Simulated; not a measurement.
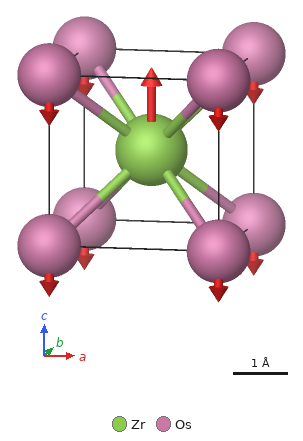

The lowest optical mode of a crystal of ZrOs, space group Pm-3m (No. 221), at the zone centre. Displacements are drawn as red arrows; their common scale and sign are arbitrary. Style: ball-and-stick. Shown: the cell of the calculation, slightly off an axis.

Method: DFT LDA, scalar-relativistic, plane waves, PAW. Set-up: plane-wave cutoff 420 eV; k-point mesh 14 × 14 × 14; occupations fermi dirac; smearing width 0.15 eV; no spin polarisation.

The frequencies depend somewhat on the k-mesh and the smearing.

Q: Is the structure stable against all modes at this point?

A: Yes: this softest mode has a real frequency, and so have all others here. That speaks for this wave vector alone: the rest of the zone isn't judged here. This is the T₁u mode (triply degenerate; one member of the set is drawn) at 188 cm⁻¹, the only optical level, infrared-active by symmetry. The Zr sublattice moves against the Os sublattice, along c; the kinetic energy is shared as Zr 68 %, Os 32 %. In this calculation the crystal has no gap, so free carriers would screen its infrared response.

Cost: a run of the LDA phonon calculation behind this needed 81 s of wall time on one thread of Arm Neoverse N1, with a peak memory of 0.85 GiB. The command was `dft run input.yaml --threads 1 --pin off --max-ram 3072MiB --backend cpu --events-out ev --progress --plain --runs-dir out`. The host was shared with other jobs. The program was a development build.
